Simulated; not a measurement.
Consider SrPd$_{5}$.

Input

```
crystal:
  lattice:
    - [5.2188220075, 0.0, 0.0]
    - [-2.6094110038, 4.5196324363, 0.0]
    - [0.0, 0.0, 4.2653982142]
  atoms:
    - { symbol: Sr, position: [0.0, 0.0, 0.0] }
    - { symbol: Pd, position: [0.3333333333, 0.6666666667, 0.0] }
    - { symbol: Pd, position: [0.6666666667, 0.3333333333, 0.0] }
    - { symbol: Pd, position: [0.5, 0.0, 0.5] }
    - { symbol: Pd, position: [0.5, 0.5, 0.5] }
    - { symbol: Pd, position: [0.0, 0.5, 0.5] }
basis:
  ecutwfc: 500
kpoints:
  mp_grid: { grid: [12, 12, 8] }
hamiltonian:
  xc: r2scan
scf:
  occupations: { method: gaussian, width: 0.1 }
output:
  forces: true
  stress: true
  eigenvalues: true
  write_density: true
  write_potential: true
  elf: true
  volumetric_format: npy
relax:
  adjacent_minimum: "off"
  f_tol: 0.008
  max_steps: 50
  cell: { stress_tol: 0.08, p_target: 15.0 }
```

Launched as:

```sh
dft run input.yaml --threads 1 --pin off --max-ram 2560MiB --backend cpu --events-out ev --progress --plain --runs-dir out
```

Below, planes, directions and counts refer to the conventional cell (a = 5.22 Å, b = 5.22 Å, c = 4.29 Å, α = 90.00°, β = 90.00°, γ = 120.00°).

The fields are those of the run's last geometry, not of the input's.

Space group P6/mmm; computed pressure about 15 GPa in this cell.

These are results of an electronic-structure code, DFT r2SCAN, scalar-relativistic, plane waves, PAW, not measurements.

**Predict the valence pseudo-density and electron localisation function between the atoms.**

Pd–Pd (2.61 Å): ρ is about 0.38 e/Å³ halfway; the ELF is about 0.20 at the midpoint (no shared electron pair shows on this line).
Sr–Pd (3.38 Å): ρ is about 0.1 e/Å³ halfway; the ELF is about 0.10 at the midpoint (no shared electron pair shows on this line).

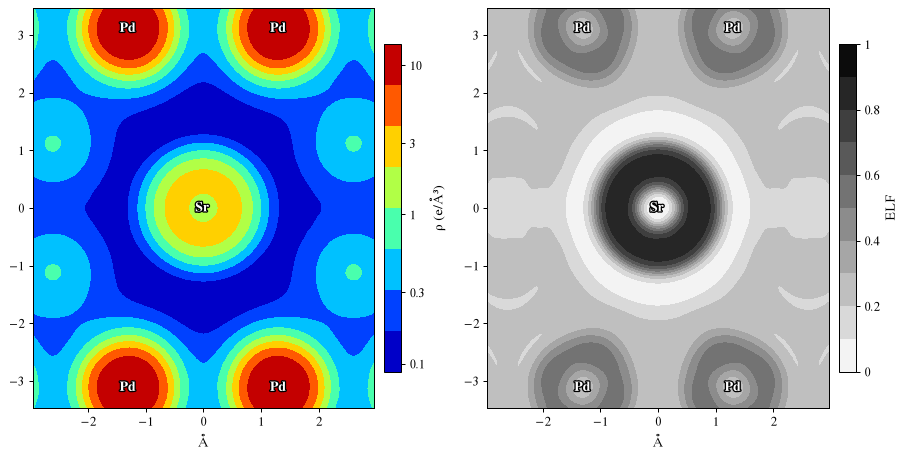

Computed valence pseudo-density and electron localisation function on the (101̄) plane of the conventional cell, in this order. 

In a PAW calculation such maps are meaningful between the atoms, not at the nuclei.

Time and hardware: the run behind this (6 atoms in its input) took 5.9 min of wall time on one thread of Arm Neoverse V1, with a peak memory of 0.89 GiB. The host was shared, so the time is rough. The program was a development build.
